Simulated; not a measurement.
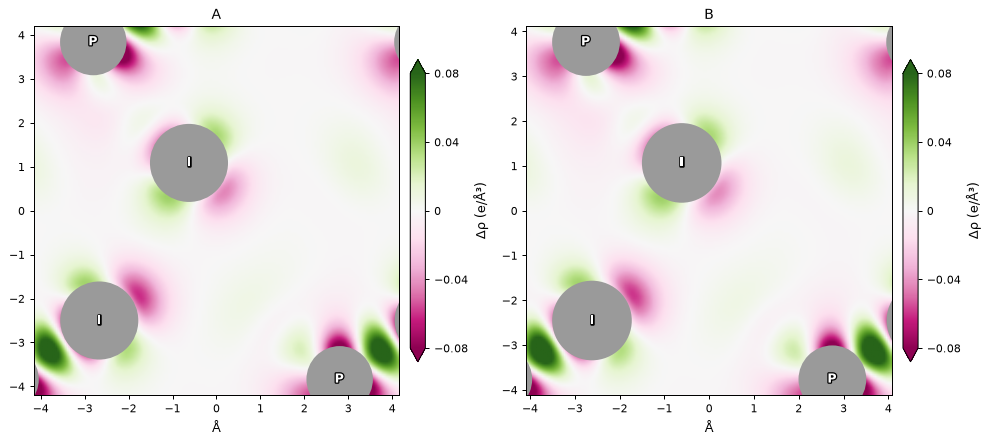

PI2: deformation density on the (111) plane of the conventional cell at two volumes, with the same fractional coordinates and one colour scale. Grey discs cover the cores. Panel A has 106 % of the volume of panel B.

Space group P-1.

Level of theory: DFT PBE, scalar-relativistic, plane waves, PAW.

### What changes between the database cell and the scaled one?

From B to A, I–P goes from 2.47 to 2.52 Å, and Δρ at its midpoint from +0.103 to +0.095 e/Å³.
The pressure is 1.8 GPa in B and −0.1 GPa in A.
Bader charges in B: P +0.21 and I −0.11 e; in A: P +0.22 and I −0.11 e.
The rearranged charge is 0.20 e an atom in B and 0.20 e in A.
The scaled cell isn't relaxed: forces reach 0.3 eV/Å.

Timing: two timed runs behind this (inputs of 6 atoms) took 37 s of wall time each, on 2 threads of Arm Neoverse V2. The hosts were shared with other jobs. The program was a development build.
